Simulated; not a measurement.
# Geometry relaxation of NiSi

System: NiSi (P2₁3, 16 atoms in the cell).
Method: DFT, scan0x, plane waves, PAW.

The structure derives from an entry of the Crystallography Open Database.

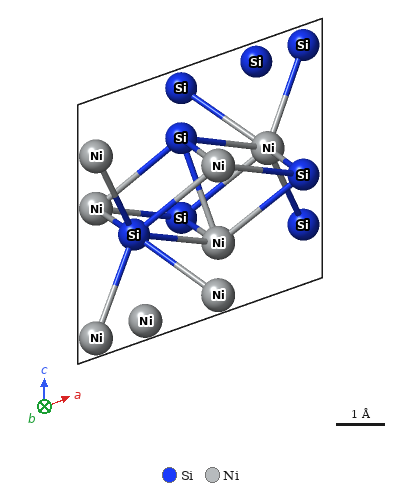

*The structure as given in the input (ball-and-stick view of the cell of the calculation, along the b axis).*

Outcome:

| quantity | value |
| --- | --- |
| outcome | refused by the program |
| space group (tolerance 0.01 Å) | P2₁3 (198) |
| hardware | 2 threads of Arm Neoverse V2, 24 GiB of memory available, shared host |

This input holds a deliberate fault: an unknown functional (`hamiltonian.xc`). The program refused the input: “YAML parse error: error: line 28 column 7: hamiltonian.xc: unknown variant `scan0x`, expected one of `lda`, `lda-pw`, `pw92`, `pbe`, `pbesol`, `rpbe`, `revpbe`, `blyp`, `pbe0`, `revpbe0`, `b3lyp`, `b3lyp5`, `hse06`, `wpbeh`, `hiss`, `lc_wpbe`, `cam_b3lyp`, `hf`, `r2scan`, `r2scanh`, `r2scan0`, `r2scan50` …”

Input file:
```yaml
crystal:
  lattice:
    - [-4.4679769699, 4.4679769699, 0.0]
    - [0.0, 4.4679769699, -4.4679769699]
    - [-4.4679769699, 0.0, -4.4679769699]
  atoms:
    - { symbol: Si, position: [0.9232322598, 0.9232322598, 0.2303032205] }
    - { symbol: Si, position: [0.4232322598, 0.4232322598, 0.7303032205] }
    - { symbol: Si, position: [0.4232322598, 0.7303032205, 0.9232322598] }
    - { symbol: Si, position: [0.9232322598, 0.2303032205, 0.4232322598] }
    - { symbol: Si, position: [0.7303032205, 0.9232322598, 0.9232322598] }
    - { symbol: Si, position: [0.2303032205, 0.4232322598, 0.4232322598] }
    - { symbol: Si, position: [0.9232322598, 0.4232322598, 0.9232322598] }
    - { symbol: Si, position: [0.4232322598, 0.9232322598, 0.4232322598] }
    - { symbol: Ni, position: [0.5744952374, 0.5744952374, 0.2765142879] }
    - { symbol: Ni, position: [0.0744952374, 0.0744952374, 0.7765142879] }
    - { symbol: Ni, position: [0.0744952374, 0.7765142879, 0.5744952374] }
    - { symbol: Ni, position: [0.5744952374, 0.2765142879, 0.0744952374] }
    - { symbol: Ni, position: [0.7765142879, 0.5744952374, 0.5744952374] }
    - { symbol: Ni, position: [0.2765142879, 0.0744952374, 0.0744952374] }
    - { symbol: Ni, position: [0.5744952374, 0.0744952374, 0.5744952374] }
    - { symbol: Ni, position: [0.0744952374, 0.5744952374, 0.0744952374] }
basis:
  ecutwfc: 420
kpoints:
  mp_grid: { grid: [8, 8, 8] }
hamiltonian:
  xc: scan0x
scf:
  occupations: { method: gaussian, width: 0.1 }
  max_iter: 75
output:
  forces: true
  eigenvalues: true
  stress: true
relax:
  adjacent_minimum: "off"
  f_tol: 0.015
  max_steps: 60
  cell: { stress_tol: 0.15 }
```

Launched with:
```bash
dft run input.yaml --threads 2 --pin off --max-ram 5120MiB --backend cpu --events-out ev --progress --plain --runs-dir out
```

Output:
```
Error: YAML parse error: error: line 28 column 7: hamiltonian.xc: unknown variant `scan0x`, expected one of `lda`, `lda-pw`, `pw92`, `pbe`, `pbesol`, `rpbe`, `revpbe`, `blyp`, `pbe0`, `revpbe0`, `b3lyp`, `b3lyp5`, `hse06`, `wpbeh`, `hiss`, `lc_wpbe`, `cam_b3lyp`, `hf`, `r2scan`, `r2scanh`, `r2scan0`, `r2scan50`
  --> <input>:28:7
   |
26 |   mp_grid: { grid: [8, 8, 8] }
27 | hamiltonian:
28 |   xc: scan0x
   |       ^ hamiltonian.xc: unknown variant `scan0x`, expected one of `lda`, `lda-pw`, `pw92`, `pbe`, `pbesol`, `rpbe`, `revpbe`, `blyp`, `pbe0`, `revpbe0`, `b3lyp`, `b3lyp5`, `hse06`, `wpbeh`, `hiss`, `lc_wpbe`, `cam_b3lyp`, `hf`, `r2scan`, `r2scanh`, `r2scan0`, `r2scan50`
29 | scf:
30 |   occupations: { method: gaussian, width: 0.1 }
   |
```

Cost: the run behind this (16 atoms in its input) lasted 0.02 s of wall time on 2 threads of Arm Neoverse V2. The machine was shared, so the time is rough. The program was a development build.
